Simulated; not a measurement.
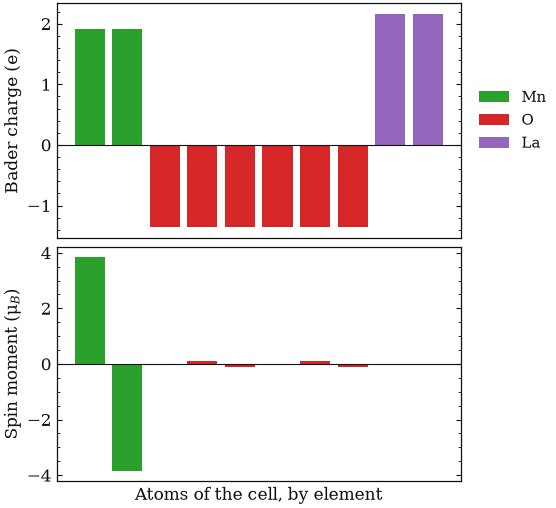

Bader charges of the atoms (positive: electrons lost), with their spin moments below.

System: LaMnO3, space group R-3c (No. 167), 10 atoms in the cell, a database entry, rescaled.

```cif
data_structure
_symmetry_space_group_name_H-M 'R-3c:H'
_symmetry_Int_Tables_number 167
_cell_length_a 5.5763
_cell_length_b 5.5763
_cell_length_c 13.4723
_cell_angle_alpha 90.000
_cell_angle_beta 90.000
_cell_angle_gamma 120.000
_cell_volume 362.79
loop_
_atom_site_label
_atom_site_type_symbol
_atom_site_symmetry_multiplicity
_atom_site_Wyckoff_symbol
_atom_site_fract_x
_atom_site_fract_y
_atom_site_fract_z
_atom_site_occupancy
La1 La 6 a 0.33333 0.66667 0.91667 1
O1 O 18 e 0.45520 0.00000 0.25000 1
Mn1 Mn 6 b 0.00000 0.00000 0.00000 1
```

Computed with an electronic-structure code: DFT with r2SCAN, PAW plane waves, Ueff = 6.3 eV on Mn d, spin-polarised, 4×4×4 k mesh, Fermi-Dirac smearing of 0.1 eV.

Q: What are the charges by element?

A: The Bader charges are La +2.16 e, Mn +1.91 e and O −1.36 e. Summed over the cell, La gives up most (4.3 e) and O takes most (8.1 e).

Q: Which atoms carry the moments, and how are they ordered?

A: The largest moments sit on Mn, up to 3.8 μB, 1 up and 1 down; the cell's net moment is 0.0 μB.

This magnetic state lies 98 meV an atom above the lowest one found. The atoms aren't at rest in this cell (largest force 2.3 eV/Å), so the relaxed material can differ.

Cost: the run behind this (10 atoms in its input) needed 70 s of wall time on 2 threads (processor not recorded). The program was a development build.
